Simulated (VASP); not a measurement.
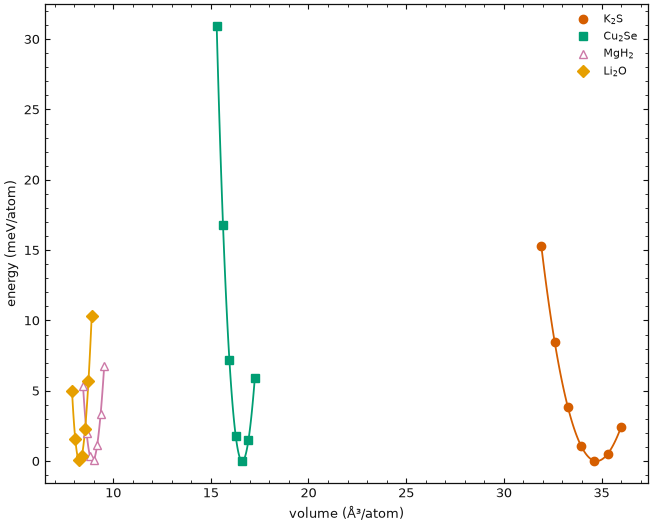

The picture above shows the energy against volume, with one curve for each compound, for Cu₂Se, K₂S, Li₂O and MgH₂ (all in space group Fm-3m (No. 225)).

Calculation (VASP 6.6.1): plane-wave DFT, no spin polarisation; energies at scaled volumes of the given cell, shape and fractions fixed, counted from the fit's minimum, third-order Birch-Murnaghan fit. Level: PBE.

occupations Fermi–Dirac; smearing width 0.05 eV; potentials VASP PAW PBE potentials, recommended; wave cutoff 520 eV.

Settings that differ: K2S: k mesh 6×6×6; Cu2Se: k mesh 8×8×8; MgH2: k mesh 10×10×10; Li2O: k mesh 10×10×10.

Question: Order the curves by fitted equilibrium volume, smallest first.

Answer: Li₂O 8.283, MgH₂ 8.944, Cu₂Se 16.608, K₂S 34.749 Å³/atom.

Cost: 32 timed runs behind this (inputs of 3 atoms) took 15 s to 9 min of wall time each (median 43 s), on one MPI rank of AMD EPYC 7R13 (Zen 3) or Intel Xeon Platinum 8488C (Sapphire Rapids). The hosts were shared, so the times are rough.
